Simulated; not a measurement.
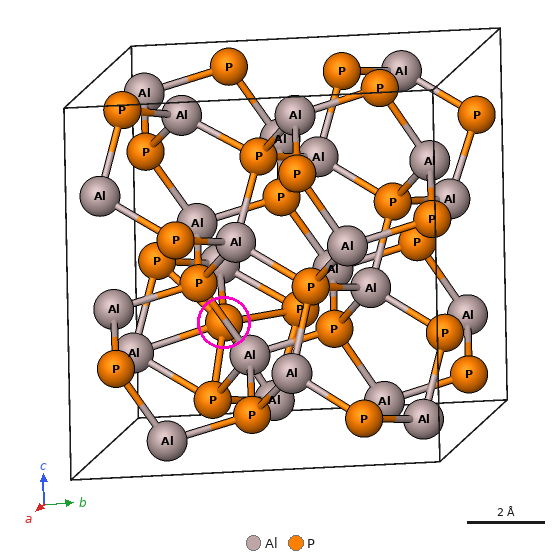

Crystal structure, ball-and-stick style, seen slightly off an axis. The supercell is drawn as a box. The host is AlP, in a cell of 48 sites, and the cell carries a charge of +1. A ring marks the defect's site.

Question: Spot the defect.

Answer: An interstitial phosphorus atom. It is bonded to three Al and three P (about 2.5 Å to Al, 2.4 Å to P).

The atoms were relaxed in the host's cell with the program, DFT PBE, scalar-relativistic, plane waves, PAW.

Time and hardware: a run of the PBE relaxation behind this needed 2.3 min of wall time on 4 threads of Arm Neoverse V2. Shared machine; development build.
